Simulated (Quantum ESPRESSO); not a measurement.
**Electronic-structure run of CrB4**

The run: band-structure run of CrB4 (Immm, 5 atoms in the cell). Method and program: Kohn-Sham DFT of a periodic cell, LDA, GBRV 1.5 LDA, spin-polarised (Quantum ESPRESSO 7.5).

The structure derives from an entry of the Crystallography Open Database.

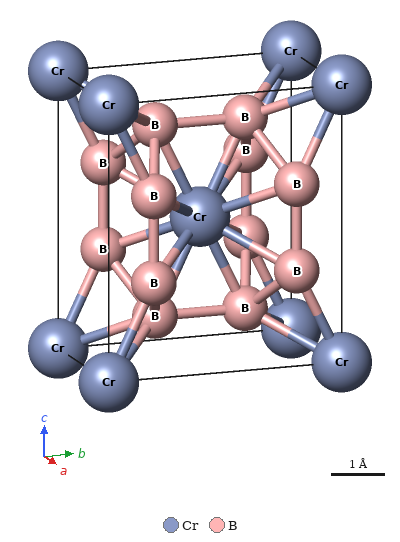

Fig. 1: The input geometry (ball-and-stick view of the cell 2 times as large as that of the calculation, set on its symmetry axes, seen slightly off an axis). An atom can appear more than once, as a periodic image. Near neighbours in the periodic cell (some may lie outside the picture): Cr has 12 B at 2.10 to 2.22 Å; B has 4 B at 1.71 to 1.85 Å and 3 Cr at 2.10 to 2.22 Å.

## Results in brief

```csv
quantity,value
outcome,converged
space group (tolerance 0.01 Å),Immm (71)
electrons treated,26
free energy,−2736.6960 eV
Fermi energy,13.332 eV
gap on the k-point mesh,none (metallic)
net moment of the cell,0.00 μB
integrated absolute moment,0.00 μB
pressure,−12.61 GPa
largest force (length of the vector),0.480 eV/Å
hardware,"2 threads of Intel Xeon @ 2.50GHz (Skylake/Cascade Lake), 189 GiB of memory available, shared host"
wall time,4.4 min (CPU time 8.7 min)
peak memory,0.44 GiB
```

## Notes

Notes on the run: negative rho. The cell is under a tension of 12.6 GPa at this level, so it is not at its volume of zero pressure.

## Input
```
&CONTROL
  calculation = 'scf'
  prefix = 'pwscf'
  outdir = './tmp'
  pseudo_dir = './pseudo'
  tprnfor = .true.
  tstress = .true.
  disk_io = 'low'
/
&SYSTEM
  ibrav = 0
  celldm(1) = 8
  nat = 5
  ntyp = 2
  ecutwfc = 45
  ecutrho = 360
  nbnd = 23
  occupations = 'smearing'
  smearing = 'fd'
  degauss = 0.00367493
  nspin = 2
  starting_magnetization(1) = 0.2143
  starting_magnetization(2) = 0
/
&ELECTRONS
  conv_thr = 1d-09
  electron_maxstep = 120
  mixing_beta = 0.3
/
ATOMIC_SPECIES
Cr    51.9961 cr_lda_v1.5.uspp.F.UPF
B     10.8100 b_lda_v1.4.uspp.F.UPF
CELL_PARAMETERS alat
 -0.3391704070055   0.5607998490593   0.6478926018279
  0.3391704070055  -0.5607998490593   0.6478926018279
  0.3391704070055   0.5607998490593  -0.6478926018279
ATOMIC_POSITIONS crystal
Cr     0.0000000000    0.0000000000    0.0000000000
B      0.5374000000    0.3441000000    0.1933000000
B      0.4626000000    0.6559000000    0.8067000000
B      0.8492000000    0.6559000000    0.1933000000
B      0.1508000000    0.3441000000    0.8067000000
K_POINTS automatic
11 11 11 0 0 0
```

## File bands.in
```
&CONTROL
  calculation = 'bands'
  prefix = 'pwscf'
  outdir = './tmp'
  pseudo_dir = './pseudo'
  disk_io = 'low'
  verbosity = 'high'
/
&SYSTEM
  ibrav = 0
  celldm(1) = 8
  nat = 5
  ntyp = 2
  ecutwfc = 45
  ecutrho = 360
  nbnd = 23
  occupations = 'smearing'
  smearing = 'fd'
  degauss = 0.00367493
  nspin = 2
  starting_magnetization(1) = 0.2143
  starting_magnetization(2) = 0
/
&ELECTRONS
  conv_thr = 1d-08
  electron_maxstep = 120
  mixing_beta = 0.3
  diago_full_acc = .true.
  startingwfc = 'random'
/
ATOMIC_SPECIES
Cr    51.9961 cr_lda_v1.5.uspp.F.UPF
B     10.8100 b_lda_v1.4.uspp.F.UPF
CELL_PARAMETERS alat
 -0.3391704070055   0.5607998490593   0.6478926018279
  0.3391704070055  -0.5607998490593   0.6478926018279
  0.3391704070055   0.5607998490593  -0.6478926018279
ATOMIC_POSITIONS crystal
Cr     0.0000000000    0.0000000000    0.0000000000
B      0.5374000000    0.3441000000    0.1933000000
B      0.4626000000    0.6559000000    0.8067000000
B      0.8492000000    0.6559000000    0.1933000000
B      0.1508000000    0.3441000000    0.8067000000
K_POINTS crystal
61
 0.0000000000  0.0000000000  0.0000000000 1
-0.0455017870  0.0455017870  0.0455017870 1
-0.0910035740  0.0910035740  0.0910035740 1
-0.1365053610  0.1365053610  0.1365053610 1
-0.1820071480  0.1820071480  0.1820071480 1
-0.2275089350  0.2275089350  0.2275089350 1
-0.2730107220  0.2730107220  0.2730107220 1
-0.3185125090  0.3185125090  0.3185125090 1
-0.2558176696  0.2558176696  0.3812073484 1
-0.1705451131  0.1705451131  0.4208048989 1
-0.0852725565  0.0852725565  0.4604024495 1
 0.0000000000  0.0000000000  0.5000000000 1
 0.0833333333  0.0833333333  0.4166666667 1
 0.1666666667  0.1666666667  0.3333333333 1
 0.2500000000  0.2500000000  0.2500000000 1
 0.1666666667  0.3333333333  0.1666666667 1
 0.0833333333  0.4166666667  0.0833333333 1
 0.0000000000  0.5000000000  0.0000000000 1
 0.1061708363  0.5604958303 -0.1061708363 1
 0.2123416727  0.6209916607 -0.2123416727 1
 0.3185125090  0.6814874910 -0.3185125090 1
 0.3638843817  0.6361156183 -0.3638843817 1
 0.4092562545  0.5907437455 -0.4092562545 1
 0.4546281272  0.5453718728 -0.4546281272 1
 0.5000000000  0.5000000000 -0.5000000000 1
 0.4285714286  0.4285714286 -0.4285714286 1
 0.3571428571  0.3571428571 -0.3571428571 1
 0.2857142857  0.2857142857 -0.2857142857 1
 0.2142857143  0.2142857143 -0.2142857143 1
 0.1428571429  0.1428571429 -0.1428571429 1
 0.0714285714  0.0714285714 -0.0714285714 1
 0.0000000000  0.0000000000  0.0000000000 1
 0.0624721658 -0.0624721658  0.0624721658 1
 0.1249443316 -0.1249443316  0.1249443316 1
 0.1874164974 -0.1874164974  0.1874164974 1
 0.2498886632 -0.2498886632  0.2498886632 1
 0.3123608290 -0.3123608290  0.3123608290 1
 0.3748329948 -0.3748329948  0.3748329948 1
 0.4373051606 -0.4373051606  0.4373051606 1
 0.4498441285 -0.3498441285  0.3498441285 1
 0.4623830964 -0.2623830964  0.2623830964 1
 0.4749220642 -0.1749220642  0.1749220642 1
 0.4874610321 -0.0874610321  0.0874610321 1
 0.5000000000  0.0000000000  0.0000000000 1
 0.4687500000  0.0312500000  0.0312500000 1
 0.4375000000  0.0625000000  0.0625000000 1
 0.4062500000  0.0937500000  0.0937500000 1
 0.3750000000  0.1250000000  0.1250000000 1
 0.3437500000  0.1562500000  0.1562500000 1
 0.3125000000  0.1875000000  0.1875000000 1
 0.2812500000  0.2187500000  0.2187500000 1
 0.2500000000  0.2500000000  0.2500000000 1
 0.2558176696 -0.2558176696  0.6187926516 1
 0.2860655848 -0.2860655848  0.5885447364 1
 0.3163134999 -0.3163134999  0.5582968213 1
 0.3465614151 -0.3465614151  0.5280489061 1
 0.3768093303 -0.3768093303  0.4978009909 1
 0.4070572454 -0.4070572454  0.4675530758 1
 0.4373051606 -0.4373051606  0.4373051606 1
 0.5626948394  0.4373051606 -0.4373051606 1
 0.5000000000  0.5000000000 -0.5000000000 1
```

Launch command:
```bash
OMP_NUM_THREADS=1 mpirun -n 2 pw.x -nk 2 -in pw.in > pw.out
OMP_NUM_THREADS=1 mpirun -n 2 pw.x -nk 2 -in bands.in > bands.out
```

## Output
```
This program is part of the open-source Quantum ESPRESSO suite
     for quantum simulation of materials; please cite
         "P. Giannozzi et al., J. Phys.:Condens. Matter 21 395502 (2009);
         "P. Giannozzi et al., J. Phys.:Condens. Matter 29 465901 (2017);
         "P. Giannozzi et al., J. Chem. Phys. 152 154105 (2020);
          URL
     in publications or presentations arising from this work. More details at

     Message from routine setup:
     using ibrav=0 with symmetry is DISCOURAGED, use correct ibrav instead

     K-points division:     npool     =       2
     Subspace diagonalization in iterative solution of the eigenvalue problem:
     a serial algorithm will be used

     G-vector sticks info
     --------------------
     sticks:   dense  smooth     PW     G-vecs:    dense   smooth      PW
     Sum        1565     781    269                29149    10323    2057

     Using Slab Decomposition

     bravais-lattice index     =            0
     lattice parameter (alat)  =       8.0000  a.u.
     unit-cell volume          =     252.3823 (a.u.)^3
     number of atoms/cell      =            5
     number of atomic types    =            2
     number of electrons       =        26.00
     number of Kohn-Sham states=           23
     kinetic-energy cutoff     =      45.0000  Ry
     charge density cutoff     =     360.0000  Ry
     scf convergence threshold =      1.0E-09
     mixing beta               =       0.3000
     number of iterations used =            8  plain     mixing
     Exchange-correlation=  SLA  PZ   NOGX NOGC
                           (   1   1   0   0   0   0   0)

     celldm(1)=   8.000000  celldm(2)=   0.000000  celldm(3)=   0.000000
     celldm(4)=   0.000000  celldm(5)=   0.000000  celldm(6)=   0.000000

     crystal axes: (cart. coord. in units of alat)
               a(1) = (  -0.339170   0.560800   0.647893 )
               a(2) = (   0.339170  -0.560800   0.647893 )
               a(3) = (   0.339170   0.560800  -0.647893 )

     reciprocal axes: (cart. coord. in units 2 pi/alat)
               b(1) = (  0.000000  0.891584  0.771733 )
               b(2) = (  1.474185 -0.000000  0.771733 )
               b(3) = (  1.474185  0.891584  0.000000 )

     PseudoPot. # 1 for Cr read from file:
     cr_lda_v1.5.uspp.F.UPF
     Pseudo is Ultrasoft + core correction, Zval = 14.0
     Generated by new atomic code, or converted to UPF format
     Using radial grid of  857 points,  6 beta functions with:
                l(1) =   0
                l(2) =   0
                l(3) =   1
                l(4) =   1
                l(5) =   2
                l(6) =   2
     Q(r) pseudized with  8 coefficients,  rinner =    0.950   0.950   0.950
                                                       0.950   0.950

     PseudoPot. # 2 for B  read from file:
     b_lda_v1.4.uspp.F.UPF
     Pseudo is Ultrasoft + core correction, Zval =  3.0
     Generated by new atomic code, or converted to UPF format
     Using radial grid of  781 points,  4 beta functions with:
                l(1) =   0
                l(2) =   0
                l(3) =   1
                l(4) =   1
     Q(r) pseudized with  8 coefficients,  rinner =    1.100   1.100   1.100

     atomic species   valence    mass     pseudopotential
     Cr               14.00    51.99610     Cr( 1.00)
     B                 3.00    10.81000     B ( 1.00)

     Starting magnetic structure
     atomic species   magnetization
     Cr              0.214
     B               0.000

      8 Sym. Ops., with inversion, found

   Cartesian axes

     site n.     atom                  positions (alat units)
         1        Cr     tau(   1) = (   0.0000000   0.0000000   0.0000000  )
         2        B      tau(   2) = (   0.0000000   0.2168052   0.4458797  )
         3        B      tau(   3) = (   0.3391704   0.3439946   0.2020129  )
         4        B      tau(   4) = (   0.0000000   0.2168052   0.8499055  )
         5        B      tau(   5) = (   0.3391704   0.3439946  -0.2020129  )

     number of k points=   216  Fermi-Dirac smearing, width (Ry)=  0.0037

     Number of k-points >= 100: set verbosity='high' to print them.

     Dense  grid:    29149 G-vectors     FFT dimensions: (  45,  45,  45)

     Smooth grid:    10323 G-vectors     FFT dimensions: (  32,  32,  32)

     Check: negative core charge=   -0.000004
     Generating pointlists ...
     new r_m :   0.2045 (alat units)  1.6361 (a.u.) for type    1
     new r_m :   0.1667 (alat units)  1.3333 (a.u.) for type    2

     Initial potential from superposition of free atoms

     starting charge      24.9990, renormalised to      26.0000

     negative rho (up, down):  3.911E-04 2.484E-04
     Starting wfcs are   26 randomized atomic wfcs

     Self-consistent Calculation

     iteration #  1     ecut=    45.00 Ry     beta= 0.30
     Davidson diagonalization with overlap
     ethr =  1.00E-02,  avg # of iterations =  3.1

     negative rho (up, down):  4.605E-04 5.172E-04

     total energy              =    -200.23885947 Ry
     estimated scf accuracy    <       2.94492637 Ry

     total magnetization       =     0.47 Bohr mag/cell
     absolute magnetization    =     0.83 Bohr mag/cell

     iteration #  2     ecut=    45.00 Ry     beta= 0.30
     Davidson diagonalization with overlap
     ethr =  1.00E-02,  avg # of iterations =  2.1

     negative rho (up, down):  3.217E-04 3.638E-04

     total energy              =    -200.52493524 Ry
     estimated scf accuracy    <       4.78491508 Ry

     total magnetization       =     0.69 Bohr mag/cell
     absolute magnetization    =     1.22 Bohr mag/cell

     iteration #  3     ecut=    45.00 Ry     beta= 0.30
     Davidson diagonalization with overlap
     ethr =  1.00E-02,  avg # of iterations =  1.0

     negative rho (up, down):  2.156E-04 6.295E-04

     total energy              =    -201.08410183 Ry
     estimated scf accuracy    <       0.18802692 Ry

     total magnetization       =     0.40 Bohr mag/cell
     absolute magnetization    =     0.99 Bohr mag/cell

     iteration #  4     ecut=    45.00 Ry     beta= 0.30
     Davidson diagonalization with overlap
     ethr =  7.23E-04,  avg # of iterations =  2.3

     negative rho (up, down):  2.052E-04 5.620E-04

     total energy              =    -201.13014745 Ry
     estimated scf accuracy    <       0.21951915 Ry

     total magnetization       =     0.11 Bohr mag/cell
     absolute magnetization    =     0.59 Bohr mag/cell

     iteration #  5     ecut=    45.00 Ry     beta= 0.30
     Davidson diagonalization with overlap
     ethr =  7.23E-04,  avg # of iterations =  1.0

     negative rho (up, down):  2.372E-04 4.310E-04

     total energy              =    -201.14146955 Ry
     estimated scf accuracy    <       0.02551090 Ry

     total magnetization       =     0.09 Bohr mag/cell
     absolute magnetization    =     0.45 Bohr mag/cell

     iteration #  6     ecut=    45.00 Ry     beta= 0.30
     Davidson diagonalization with overlap
     ethr =  9.81E-05,  avg # of iterations =  1.6

     negative rho (up, down):  2.710E-04 3.889E-04

     total energy              =    -201.14169270 Ry
     estimated scf accuracy    <       0.01167569 Ry

     total magnetization       =     0.04 Bohr mag/cell
     absolute magnetization    =     0.27 Bohr mag/cell

     iteration #  7     ecut=    45.00 Ry     beta= 0.30
     Davidson diagonalization with overlap
     ethr =  4.49E-05,  avg # of iterations =  1.4

     negative rho (up, down):  3.118E-04 3.549E-04

     total energy              =    -201.14329144 Ry
     estimated scf accuracy    <       0.00033272 Ry

     total magnetization       =     0.01 Bohr mag/cell
     absolute magnetization    =     0.11 Bohr mag/cell

     iteration #  8     ecut=    45.00 Ry     beta= 0.30
     Davidson diagonalization with overlap
     ethr =  1.28E-06,  avg # of iterations =  4.6

     negative rho (up, down):  3.243E-04 3.426E-04

     total energy              =    -201.14340231 Ry
     estimated scf accuracy    <       0.00017895 Ry

     total magnetization       =     0.01 Bohr mag/cell
     absolute magnetization    =     0.05 Bohr mag/cell

     iteration #  9     ecut=    45.00 Ry     beta= 0.30
     Davidson diagonalization with overlap
     ethr =  6.88E-07,  avg # of iterations =  1.3

     negative rho (up, down):  3.341E-04 3.344E-04

     total energy              =    -201.14344042 Ry
     estimated scf accuracy    <       0.00001242 Ry

     total magnetization       =     0.00 Bohr mag/cell
     absolute magnetization    =     0.02 Bohr mag/cell

     iteration # 10     ecut=    45.00 Ry     beta= 0.30
     Davidson diagonalization with overlap
     ethr =  4.78E-08,  avg # of iterations =  2.6

     negative rho (up, down):  3.344E-04 3.341E-04

     total energy              =    -201.14344568 Ry
     estimated scf accuracy    <       0.00000023 Ry

     total magnetization       =     0.00 Bohr mag/cell
     absolute magnetization    =     0.00 Bohr mag/cell

     iteration # 11     ecut=    45.00 Ry     beta= 0.30
     Davidson diagonalization with overlap
     ethr =  8.78E-10,  avg # of iterations =  3.7

     negative rho (up, down):  3.343E-04 3.341E-04

     total energy              =    -201.14344587 Ry
     estimated scf accuracy    <       0.00000007 Ry

     total magnetization       =    -0.00 Bohr mag/cell
     absolute magnetization    =     0.00 Bohr mag/cell

     iteration # 12     ecut=    45.00 Ry     beta= 0.30
     Davidson diagonalization with overlap
     ethr =  2.60E-10,  avg # of iterations =  2.0

     negative rho (up, down):  3.341E-04 3.342E-04

     total energy              =    -201.14344589 Ry
     estimated scf accuracy    <          8.3E-09 Ry

     total magnetization       =    -0.00 Bohr mag/cell
     absolute magnetization    =     0.00 Bohr mag/cell

     iteration # 13     ecut=    45.00 Ry     beta= 0.30
     Davidson diagonalization with overlap
     ethr =  3.20E-11,  avg # of iterations =  2.0

     negative rho (up, down):  3.342E-04 3.342E-04

     Magnetic moment per site  (integrated on atomic sphere of radius R)
     atom   1 (R=0.205)  charge= 11.3879  magn=  0.0001
     atom   2 (R=0.167)  charge=  1.2800  magn= -0.0000
     atom   3 (R=0.167)  charge=  1.2800  magn= -0.0000
     atom   4 (R=0.167)  charge=  1.2800  magn= -0.0000
     atom   5 (R=0.167)  charge=  1.2800  magn= -0.0000

     End of self-consistent calculation

     Number of k-points >= 100: set verbosity='high' to print the bands.

     the Fermi energy is    13.3317 ev

!    total energy              =    -201.14344590 Ry
     estimated scf accuracy    <          9.3E-10 Ry
     smearing contrib. (-TS)   =      -0.00028513 Ry
     internal energy E=F+TS    =    -201.14316077 Ry

     The total energy is F=E-TS. E is the sum of the following terms:
     one-electron contribution =     -85.61552244 Ry
     hartree contribution      =      56.56431518 Ry
     xc contribution           =     -34.19025889 Ry
     ewald contribution        =    -137.90169462 Ry

     total magnetization       =     0.00 Bohr mag/cell
     absolute magnetization    =     0.00 Bohr mag/cell

     convergence has been achieved in  13 iterations

     negative rho (up, down):  3.342E-04 3.342E-04

     Forces acting on atoms (cartesian axes, Ry/au):

     atom    1 type  1   force =     0.00000000    0.00000000    0.00000000
     atom    2 type  2   force =     0.00000000    0.01071189   -0.01527449
     atom    3 type  2   force =     0.00000000   -0.01071189    0.01527449
     atom    4 type  2   force =     0.00000000    0.01071189    0.01527449
     atom    5 type  2   force =    -0.00000000   -0.01071189   -0.01527449

     Total force =     0.037312     Total SCF correction =     0.000004

     Computing stress (Cartesian axis) and pressure

     negative rho (up, down):  3.342E-04 3.342E-04
          total   stress  (Ry/bohr**3)                   (kbar)     P=     -126.09
  -0.00103914   0.00000000   0.00000000         -152.86        0.00        0.00
   0.00000000  -0.00077489   0.00000000            0.00     -113.99        0.00
   0.00000000   0.00000000  -0.00075750            0.00        0.00     -111.43

=------------------------------------------------------------------------------=
   JOB DONE.
=------------------------------------------------------------------------------=
```

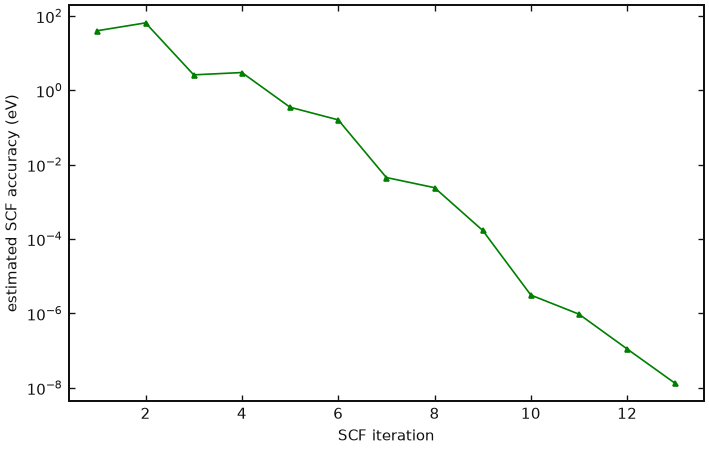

Fig. 2: Convergence of the self-consistent field: estimated SCF accuracy against the iteration. The field takes 13 iterations in all.

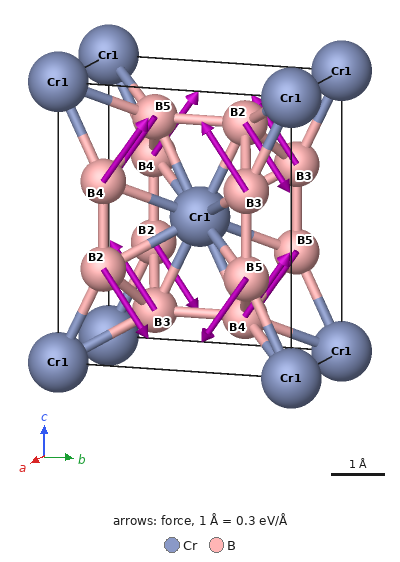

Fig. 3: Forces on the atoms as pink arrows (ball-and-stick view of the cell 2 times as large as that of the calculation, set on its symmetry axes, seen slightly off an axis; atoms are numbered from 1 in the order of the input). The largest act on all 4 B atoms (0.48 eV/Å). The geometry is not a stationary point of this energy.
